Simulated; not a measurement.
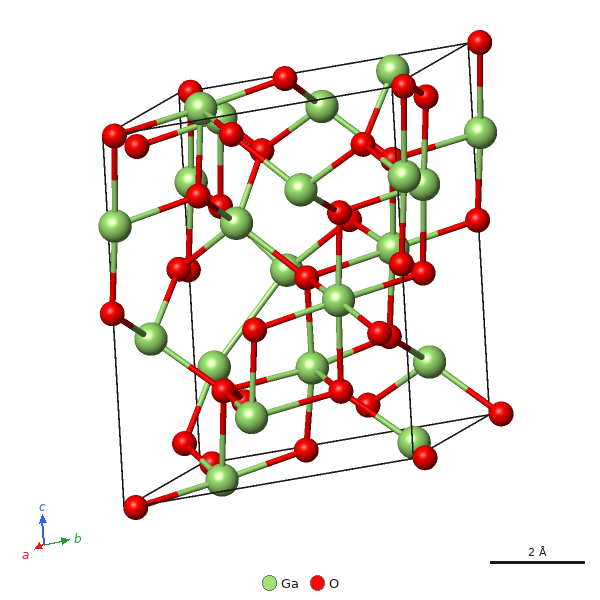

The crystal in a ball-and-stick representation, seen slightly off an axis. The supercell is outlined; an atom on or near a face, edge or corner is repeated at each equivalent position. The host is Ga2O3, in a cell of 40 sites, and the cell is neutral.

Q: How does this supercell depart from the perfect host?

A: An oxygen vacancy. Around the empty site lie two Ga at about 1.6 Å.

Method used: DFT PBE, scalar-relativistic, plane waves, PAW. It ran with wavefunction cutoff 420 eV, k-point mesh 2×2×2, Gaussian smearing of 0.02 eV, collinear spins.

Q: Is there a net spin in the supercell?

A: No net moment in this solution.

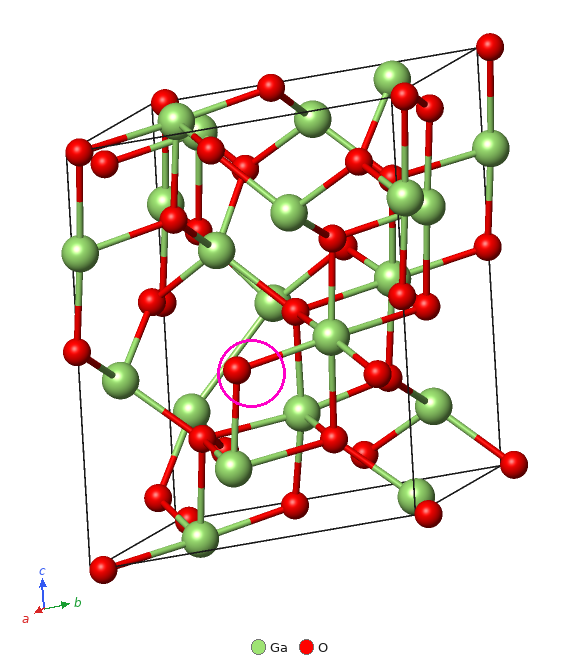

The same cell with a ring at the defect's site.

The atoms were relaxed in the host's cell with the program, DFT PBE, scalar-relativistic, plane waves, PAW.

Cost: the PBE relaxation behind this (39 atoms in its input) took 3.2 min of wall time on 8 threads of Arm Neoverse V1, with a peak memory of 3.5 GiB. The machine was shared, so the time is rough. The program was a development build.
